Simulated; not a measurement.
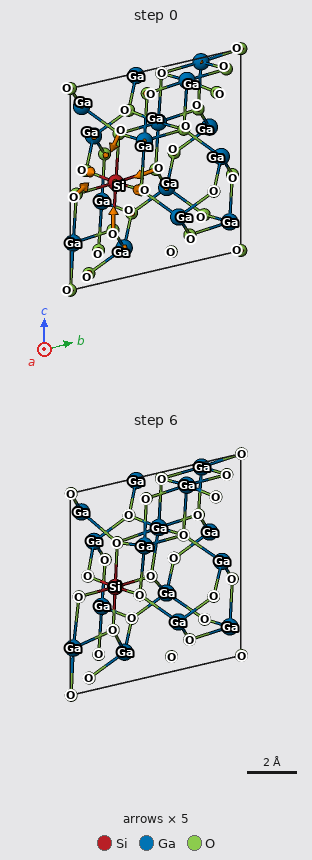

The structure of a defect cell of composition Ga15SiO24 before (top) and after (bottom) a relaxation, at one scale. The orange arrows give the displacements, 5 times their true length.

Style: ball-and-stick. Shown: the cell of the calculation (origin shifted), along the a axis.

All numbers below come from an electronic-structure code, DFT PBE, scalar-relativistic, plane waves, PAW. Set-up: plane-wave cutoff 420 eV; k-point mesh 2 × 2 × 2; occupations gaussian; smearing width 0.02 eV; mesh shifted by (0.5, 0.5, 0.5); collinear spin; atoms relaxed in a fixed cell; force threshold 0.03 eV/Å; at most 40 steps.

### Describe what moved and what it gained.

The energy falls by 1.278 eV per cell of the calculation in 6 geometry steps. The largest force component goes from 2.3 to 0.0068 eV/Å. The largest moves, 0.20 Å, are those of O atoms. Largest moves by element: O 0.20 Å, Ga 0.05 Å, Si 0.04 Å. The lattice vectors keep their values. Near-neighbour distances that change, for instance: O–Si 2.108 → 1.912 Å, O–Si 1.967 → 1.801 Å, O–Si 2.042 → 1.879 Å, O–Si 1.971 → 1.822 Å. Among the angles between lasting bonds that change: O–Ga–O 81.0° → 71.8°, O–Ga–O 80.8° → 72.6°, Si–O–Ga 122.0° → 129.5°. The program noted that the starting moments weren't kept.

Limits of the set-up: the k-point mesh may be coarse for a cell with partly filled bands; the periodic images lie only 7.6 Å apart, so the values are limited by the cell's size.

Cost: the PBE relaxation behind this (40 atoms in its input) took 96 s of wall time on 8 threads of Intel Xeon Platinum 8259CL (Skylake/Cascade Lake), with a peak memory of 3.6 GiB. Command: `dft run input.yaml --threads 8 --pin off --max-ram 16384MiB --backend cpu --events-out ev --progress --plain --runs-dir out`. The host was shared with other jobs. The program was a development build.
